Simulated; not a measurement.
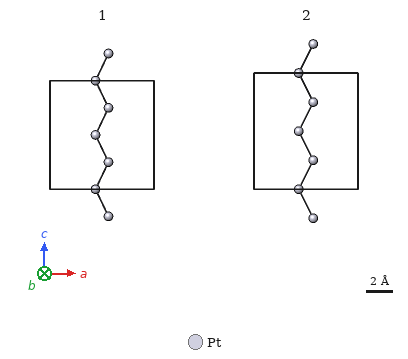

Two geometries of a wire of composition Pt, drawn at one scale. One is the start of a relaxation, the other its converged end. A ball-and-stick model of the 2 repeat of the cell, with the vacuum cut short, seen along the b axis.

Theory: DFT PBE, scalar-relativistic, plane waves, PAW. Settings: plane-wave cutoff 420 eV; k-point mesh 1 × 1 × 14; occupations gaussian; smearing width 0.05 eV; collinear spin; cell relaxed at fixed a, b, alpha, beta, gamma; force threshold 0.01 eV/Å; at most 45 steps.

Which geometry has the lower energy?

Structure 1 is the relaxed one. Case: zigzag chain of atoms. The largest moves relative to the layer's centre, 0.061 Å, are those of Pt atoms. Along the periodic axis the drawn cell goes c 9.096 → 8.499 Å (−6.6 %). Near-neighbour distances that change, for instance: Pt–Pt 2.542 → 2.355 Å. Bond angles that change, for instance: Pt–Pt–Pt 126.9° → 128.9°. After 5 accepted moves (6 points after the start) the energy has fallen by 0.417 eV per cell of the calculation. Largest force component: 1.5 eV/Å at the start, 0.0066 eV/Å at the end. At 1 point the geometry stayed and the basis and grid were re-selected for the new cell (energy shift of 2.1 meV per cell of the calculation at most each time). The program noted that the starting moments weren't kept. Cost: 49 s on 2 threads of Intel(R) Xeon(R) Platinum 8259CL CPU @ 2.50GHz (Skylake/Cascade Lake) (shared host), peak memory 0.73 GiB.

Limits of the set-up: the k-point mesh may be coarse for a cell with partly filled bands.
